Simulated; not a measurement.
The structure in question:

```
Zr Ir
1.0
     3.99185    0.00000    0.00000
     0.00000    3.99185    0.00000
     0.00000    0.00000    3.99185
Zr Ir
1 3
Direct
  0.00000 0.00000 0.00000
  0.00000 0.50000 0.50000
  0.50000 0.00000 0.50000
  0.50000 0.50000 0.00000
```

### Work out the structure from the coordinates.

Formula: ZrIr3. The lattice is primitive cubic and the space group Pm-3m (No. 221). Type of structure: Cu₃Au (L1₂) type. Content of the cell: 1 Zr, 3 Ir (Z = 1). Each Zr atom is coordinated by twelve Ir in a cuboctahedral arrangement at 2.82 Å. Each Ir has eight Ir and four Zr in a cuboctahedral arrangement (2.82 Å to Ir, 2.82 Å to Zr). The bonds build a three-dimensional framework.

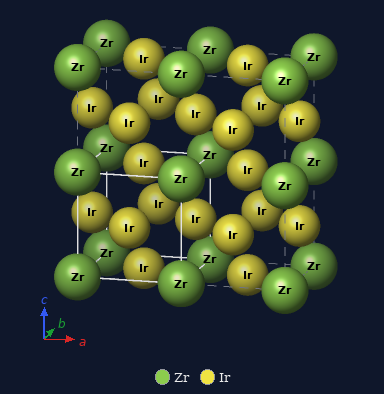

Shown here is a spheres-only view of the crystal, taken slightly off an axis. 2×1×2 cells are drawn; the solid outline is the conventional unit cell. Colours: zirconium green, iridium yellow.

The model was built from a structure as deposited in the Crystallography Open Database. The cell was then strained or its atoms displaced on purpose. It was run through an electronic-structure code as a DFT input.

At this level of theory the run's own cell isn't at rest (stretched, at -17 GPa), so its distances can differ from those at equilibrium, the more so the softer the solid.

Time and hardware: the run behind this (4 atoms in its input) took 7.7 s of wall time on one thread of Arm Neoverse V2, with a peak memory of 0.44 GiB. Launch command: `dft run input.yaml --threads 1 --pin off --max-ram 4096MiB --backend cpu --events-out ev --progress --plain --runs-dir out`. The host was shared, so the time is rough. The program was a development build.
